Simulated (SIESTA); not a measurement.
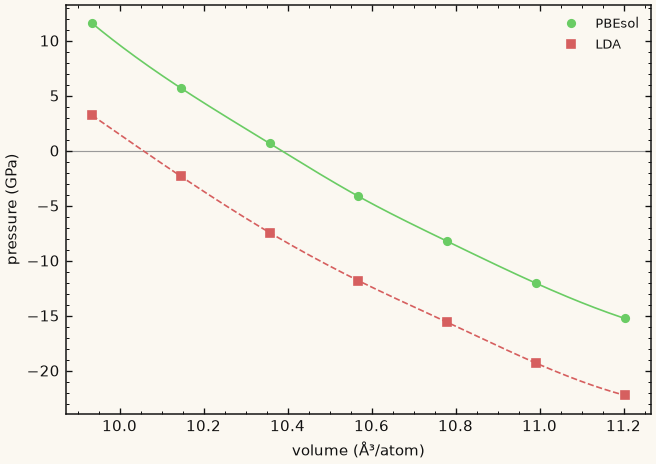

The figure shows the pressure against volume, with one curve for each functional, for Ni (space group P6_3/mmc).

Calculation (SIESTA 5.4.2): DFT in numerical atomic orbitals with pseudopotentials, collinear spins; energies at scaled volumes of the given cell, shape and fractions fixed, counted from the fit's minimum, third-order Birch-Murnaghan fit. All runs: collinear spin.

- k mesh: 9×9×5
- occupations: Fermi–Dirac
- smearing width: 0.05 eV
- potentials: PseudoDojo 0.4 standard, converted to PSML, two zetas on semicore shells

Q: Order the curves by fitted equilibrium volume, smallest first.

A: LDA 10.053, PBEsol 10.381 Å³/atom.

Q: Order the curves by fitted bulk modulus, smallest first.

A: PBEsol 237.7, LDA 265.4 GPa.

Q: For PBEsol: what does the pressure do across the range?

A: It falls from 11.58 GPa at volume 9.93 Å³/atom to −15.25 GPa at 11.20 Å³/atom, and changes sign near 10.39 Å³/atom.

Q: For LDA: how does the pressure vary with volume?

A: It falls from 3.21 GPa at volume 9.93 Å³/atom to −22.24 GPa at 11.20 Å³/atom, and changes sign near 10.06 Å³/atom.

Keep in mind: mulliken charges mean little with such far-reaching orbitals; short basis over semicore shells; the atomic fractions, and in a volume scan the shape, are frozen while scaling, which makes layered, chain and framework solids too stiff.

Wall time of the runs with 2 atoms in the input: LDA single point (7 runs), 63 to 72 s each; PBEsol single point (7 runs), 69 to 91 s each; LDA equation of state, 7.9 min; PBEsol equation of state, 8.9 min. They ran on one thread of Arm Neoverse V1. This isn't a like-for-like benchmark. The hosts were shared, so the times are rough.
